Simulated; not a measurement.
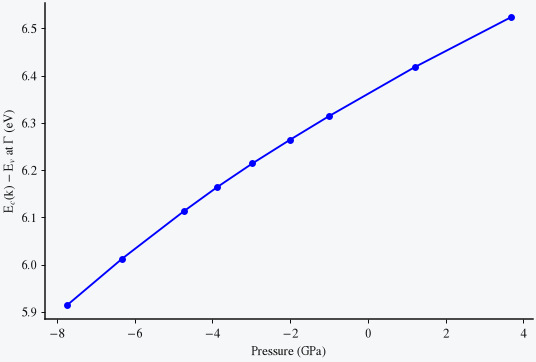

Lowest conduction level at Γ, counted from the valence-band top at R.

System: ScF$_{3}$, space group Pm-3m, 4 atoms in the cell. The cell is scaled at fixed shape and fractional positions. LDA, built-in PAW set, no spin polarisation, no spin-orbit coupling, 6×6×6 k mesh, 420 eV cutoff, Fermi-Dirac smearing of 0.02 eV.

> How does this level move from −7.7 GPa to 3.7 GPa?

Γ rises by 0.61 eV.

> What is the pressure coefficient?

A straight line through the points has a slope of +53 at Γ (meV per GPa). The points bend away from straight lines by up to 0.03 eV, so these are means over the range.

The values:
| pressure | Γ (eV) | volume (Å³/atom) |
| --- | --- | --- |
| −7.7 GPa | 5.91 | 17.12 |
| −6.3 GPa | 6.01 | 16.80 |
| −4.7 GPa | 6.11 | 16.47 |
| −3.9 GPa | 6.16 | 16.31 |
| −3.0 GPa | 6.21 | 16.15 |
| −2.0 GPa | 6.26 | 15.99 |
| −1.0 GPa | 6.31 | 15.83 |
| 1.2 GPa | 6.42 | 15.50 |
| 3.7 GPa | 6.52 | 15.18 |

The PAW data sets were made with another functional. LDA, GGA and most meta-GGA functionals understate gaps.

Time and hardware: 9 timed runs behind this (inputs of 4 atoms) needed 2.1 to 24 s of wall time each (median 3.2 s), on one thread of various Arm Neoverse and Intel Xeon processors. The hosts were shared, and the program was a development build.
